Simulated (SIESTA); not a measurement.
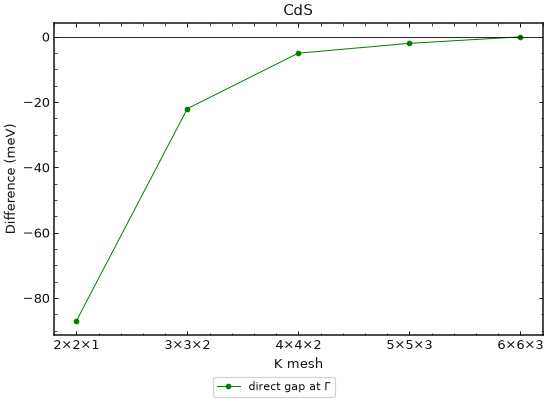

Gaps of CdS, space group P1, 4 atoms in the cell, atoms moved at random, drawn with an rms of 0.05 Å (a = 4.15 Å, b = 4.15 Å, c = 6.74 Å, α = 90.00°, β = 90.00°, γ = 120.00°) as the k mesh is raised, all else fixed. The plot shows differences from the last run. Method: PBE, PseudoDojo 0.4 standard (PBE files), DZP (energy shift 0.002 Ry) basis, no spin polarisation, no spin-orbit coupling, Fermi-Dirac smearing of 0.05 eV (SIESTA 5.4.2).

Which k mesh is enough for 10 meV?

The direct gap at Γ starts −87 meV from the last run and stays within 10 meV of it from 4×4×2 on.

| k mesh | direct gap at Γ (eV) |
| --- | --- |
| 2×2×1 | 1.321 |
| 3×3×2 | 1.386 |
| 4×4×2 | 1.403 |
| 5×5×3 | 1.406 |
| 6×6×3 | 1.408 |

The basis of atomic orbitals isn't converged, which shifts gaps and empty levels. LDA, GGA and most meta-GGA functionals understate gaps.

Cost: 5 timed runs behind this (PBE single point; inputs of 4 atoms) took 36 to 43 s of wall time each (median 42 s), on one thread of Arm Neoverse V1. The hosts were shared with other jobs.
